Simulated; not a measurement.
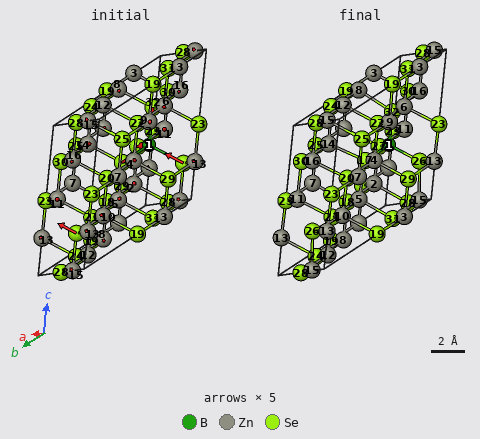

The structure of a defect cell of composition Zn15BSe16 before (left) and after (right) a relaxation, at one scale. The red arrows give the displacements, 5 times their true length.

Style: ball-and-stick. Shown: the cell of the calculation (origin shifted), from a free direction.

Level of theory: DFT PBEsol, scalar-relativistic, plane waves, PAW.

Input file:
```yaml
crystal:
  lattice:
    - [5.6332473133, -5.6332473133, 5.6332473133]
    - [-5.6332473133, 5.6332473133, 5.6332473133]
    - [-5.6332473133, -5.6332473133, -5.6332473133]
  atoms:
    - { symbol: B, position: [0.25, 0.75, 0.0], spin: 0.2 }
    - { symbol: Zn, position: [0.5, 0.75, 0.75] }
    - { symbol: Zn, position: [0.75, 0.75, 0.5] }
    - { symbol: Zn, position: [0.0, 0.0, 1.0] }
    - { symbol: Zn, position: [0.25, 0.0, 0.75] }
    - { symbol: Zn, position: [0.0, 0.75, 0.25] }
    - { symbol: Zn, position: [0.75, 0.25, 0.0] }
    - { symbol: Zn, position: [0.5, 0.0, 0.5] }
    - { symbol: Zn, position: [0.75, 0.0, 0.25] }
    - { symbol: Zn, position: [0.0, 0.25, 0.75] }
    - { symbol: Zn, position: [0.5, 0.5, 0.0] }
    - { symbol: Zn, position: [0.25, 0.25, 0.5] }
    - { symbol: Zn, position: [0.75, 0.5, 0.75] }
    - { symbol: Zn, position: [0.5, 0.25, 0.25] }
    - { symbol: Zn, position: [0.0, 0.5, 0.5] }
    - { symbol: Zn, position: [0.25, 0.5, 0.25] }
    - { symbol: Se, position: [0.25, 0.0, 0.0], spin: 0.2 }
    - { symbol: Se, position: [0.5, 0.0, 0.75] }
    - { symbol: Se, position: [0.75, 0.0, 0.5] }
    - { symbol: Se, position: [0.0, 0.25, 0.0] }
    - { symbol: Se, position: [0.25, 0.25, 0.75] }
    - { symbol: Se, position: [0.0, 0.0, 0.25] }
    - { symbol: Se, position: [0.75, 0.5, 0.0] }
    - { symbol: Se, position: [0.5, 0.25, 0.5] }
    - { symbol: Se, position: [0.75, 0.25, 0.25] }
    - { symbol: Se, position: [0.0, 0.5, 0.75], spin: 0.2 }
    - { symbol: Se, position: [0.5, 0.75, 0.0], spin: 0.2 }
    - { symbol: Se, position: [0.25, 0.5, 0.5] }
    - { symbol: Se, position: [0.75, 0.75, 0.75] }
    - { symbol: Se, position: [0.5, 0.5, 0.25] }
    - { symbol: Se, position: [0.0, 0.75, 0.5] }
    - { symbol: Se, position: [0.25, 0.75, 0.25], spin: 0.2 }
  host:
    lattice:
      - [0.0, 2.8166236567, 2.8166236567]
      - [2.8166236567, 0.0, 2.8166236567]
      - [2.8166236567, 2.8166236567, 0.0]
    atoms:
      - { symbol: Zn, position: [0.0, 0.0, 0.0] }
      - { symbol: Se, position: [0.75, 0.75, 0.75] }
basis:
  ecutwfc: 420
  xc_grid: 2
kpoints:
  mp_grid: { grid: [2, 2, 2], shift: [0.5, 0.5, 0.5] }
hamiltonian:
  xc: pbesol
scf:
  occupations: { method: gaussian, width: 0.02 }
  lower_state_search: "off"
output:
  forces: true
  stress: false
  eigenvalues: true
  populations: true
  charged_corrections:
    defect_position: [0.25, 0.75, 0.0]
    epsilon: [[10.3105, 0.0, 0.0], [0.0, 10.3105, 0.0], [0.0, 0.0, 10.3105]]
  write_density: true
  write_potential: true
  elf: true
  volumetric_format: npy
magnetization:
  spin_polarized: true
relax:
  adjacent_minimum: "off"
  f_tol: 0.03
  max_steps: 40
```

Run as
```bash
dft run input.yaml --threads 8 --pin off --max-ram 16384MiB --backend cpu --events-out ev --progress --plain --runs-dir out
```

> Describe what moved and what it gained.

The largest moves, 0.27 Å, are those of Se17, Se26, Se27 and Se32. Se17 goes along −b. Largest moves by element: Se 0.27 Å, Zn 0.06 Å. B stays in place. The cell stays as it was. Near-neighbour distances that change, for instance: B1–Se17 2.439 → 2.165 Å, Zn10–Se26 2.439 → 2.503 Å, Zn10–Se19 2.439 → 2.466 Å, Zn12–Se21 2.439 → 2.456 Å. Bond angles that change, for instance: Zn2–Se27–Zn9 109.5° → 104.1°, Se23–Zn11–Se27 109.5° → 114.7°, B1–Se27–Zn2 109.5° → 114.4°. After 3 geometry steps the energy has fallen by 0.620 eV per cell of the calculation. Largest force component: 0.59 eV/Å at the start, 0.0093 eV/Å at the end. Cost: 110 s on 8 threads of Arm Neoverse V1 (shared host), peak memory 3.8 GiB.
